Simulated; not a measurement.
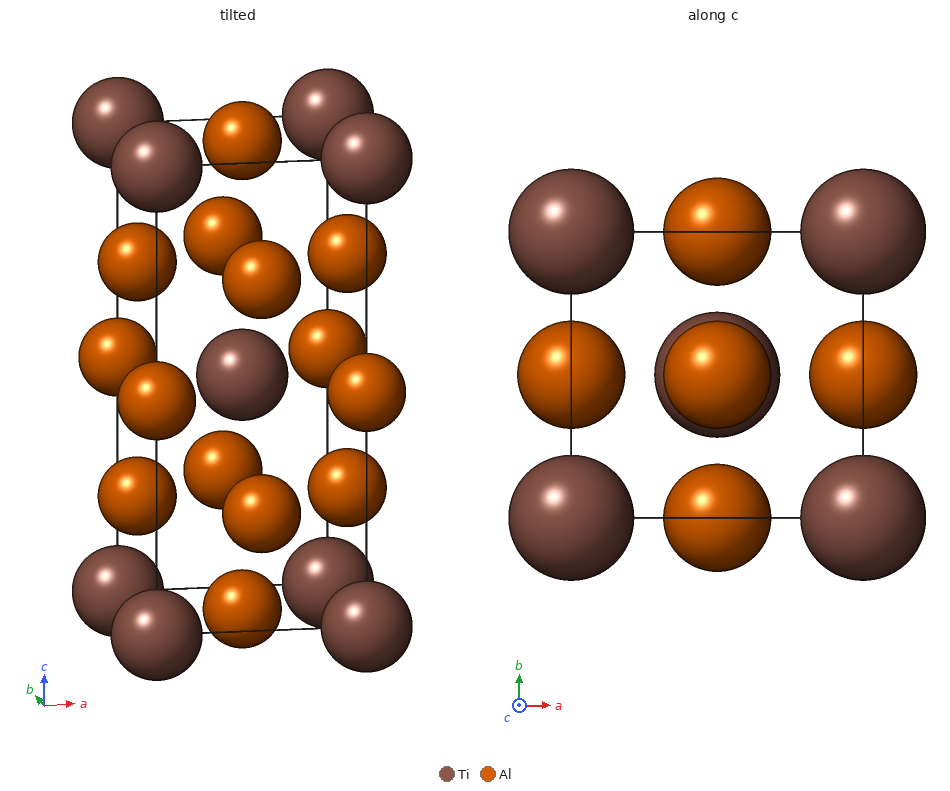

Shown here is a spheres-only view of the crystal, taken slightly off an axis and along the c axis. One drawn cell (a repeat of the simulation cell) is framed, with atoms on its boundary repeated.

TiAl3, a = 3.85 Å, b = 3.77 Å, c = 8.62 Å, α = 90.00°, β = 90.00°, γ = 90.00°.

The numbers come from an electronic-structure code, DFT PBE, scalar-relativistic, plane waves, PAW, using plane-wave cutoff 420 eV, k-points about 0.13 Å⁻¹ apart, Gaussian smearing of 0.15 eV, no spin polarisation.

**Classify it as metallic or gapped, with the value.**

No gap: in this calculation bands cross the Fermi level.

**What is the computed pressure?**

The computed pressure is 2.3 GPa (compressed: it would expand). The stress isn't hydrostatic: its largest component is 4.0 GPa in size.

The structure was taken from a structure listed in the Materials Project. The cell was then strained or its atoms displaced on purpose. It went into a calculation with the program.

Time and hardware: the PBE single point behind this (4 atoms in its input) took 80 s of wall time on one thread of Intel Xeon at 2.5 GHz (Skylake/Cascade Lake), with a peak memory of 0.92 GiB. The host was shared, so the time is rough. The program was a development build.
